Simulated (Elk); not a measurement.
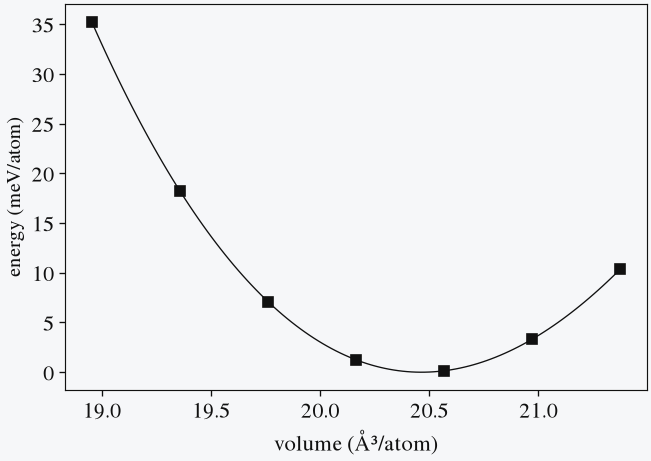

The picture above shows the energy against volume.

Method: all-electron LAPW DFT, no spin polarisation; energies at scaled volumes of the given cell, shape and fractions fixed, counted from the fit's minimum, third-order Birch-Murnaghan fit (Elk 11.2.3 (patched build)). Level: PBE.

Q: For which of these solids was it computed?
A. SnSb, R-3m (No. 166)
B. Cu, I4/mmm (No. 139)
C. ZrS, Fm-3m (No. 225)
D. Si, Fd-3m (No. 227)

A: D, Si: energy from 0.14 meV/atom to 35.24 meV/atom, V0 20.46 Å³/atom, B0 88.6 GPa. The others give: SnSb, energy from 0.19 meV/atom to 45.57 meV/atom, V0 29.66 Å³/atom, B0 49.5 GPa; ZrS, energy from 0.48 meV/atom to 34.94 meV/atom, V0 17.87 Å³/atom, B0 134 GPa; Cu, energy from 0.30 meV/atom to 68.21 meV/atom, V0 12.01 Å³/atom, B0 138 GPa.

For Cu, limits of the calculation: the atomic fractions, and in a volume scan the shape, are frozen while scaling, which makes layered, chain and framework solids too stiff.

For SnSb, limits of the calculation: the atomic fractions, and in a volume scan the shape, are frozen while scaling, which makes layered, chain and framework solids too stiff.

Cost: 4 timed runs behind this (PBE single point) took 1.8 to 5.9 min of wall time each, on 4 threads of various Arm Neoverse and Intel Xeon processors. Launch command: `OMP_NUM_THREADS=4 elk`. The hosts were shared with other jobs.
